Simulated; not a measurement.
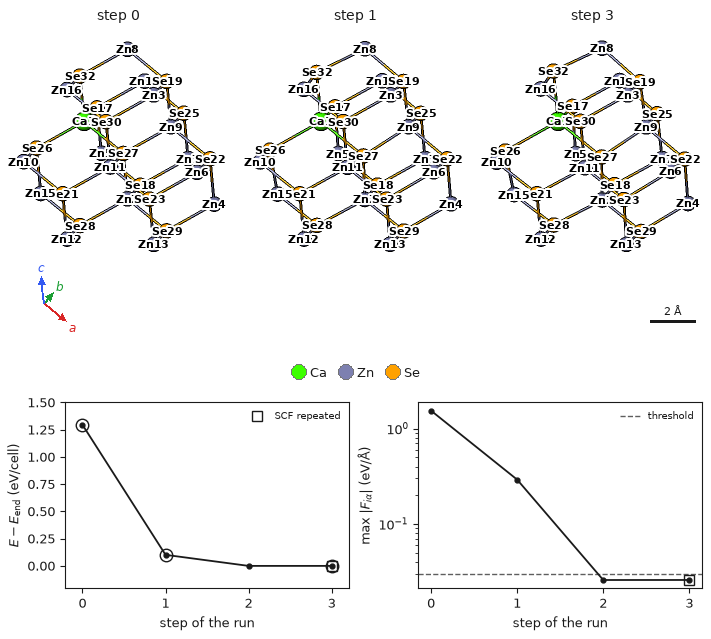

Frames of a relaxation of a defect cell of composition CaZn15Se16, marked on the history of the run. The picture is a ball-and-stick view of the atoms within 5.0 Å of the atom that moves most (axes of the cell of the calculation (origin shifted)), seen slightly off an axis.

Method: DFT PBE, scalar-relativistic, plane waves, PAW. Set-up: plane-wave cutoff 420 eV; k-point mesh 2 × 2 × 2; occupations gaussian; smearing width 0.02 eV; mesh shifted by (0.5, 0.5, 0.5); no spin polarisation; atoms relaxed in a fixed cell; force threshold 0.03 eV/Å; at most 40 steps.

Describe the path.

The largest moves, 0.27 Å, are those of Se17, Se26, Se27 and Se32. Se27 goes along +a. By element the largest moves are Se 0.27 Å, Zn 0.06 Å. Ca stays in place. The cell doesn't change. Near-neighbour distances that change, for instance: Ca1–Se17 2.482 → 2.755 Å, Zn10–Se26 2.482 → 2.448 Å, Zn10–Se19 2.482 → 2.464 Å. Among the angles between lasting bonds that change: Se23–Zn11–Se27 109.5° → 103.8°, Ca1–Se27–Zn2 109.5° → 104.4°, Zn2–Se27–Zn9 109.5° → 114.1°. Over 2 accepted moves (3 points after the start) the energy falls by 1.295 eV per cell of the calculation. The largest force component goes from 1.5 to 0.026 eV/Å. 1 step only repeated the SCF at the same geometry. From step 0 to 1: Se atoms move most (0.19 Å), energy −1.194 eV per cell of the calculation. From step 1 to 3: Se atoms move most (0.08 Å), energy −0.101 eV per cell of the calculation.

The PBE relaxation behind this (32 atoms in its input) needed 49 s of wall time on 8 threads of Arm Neoverse V1, with a peak memory of 2.3 GiB. The command was `dft run input.yaml --threads 8 --pin off --max-ram 16384MiB --backend cpu --events-out ev --progress --plain --runs-dir out`. The host was shared, and the program was a development build.
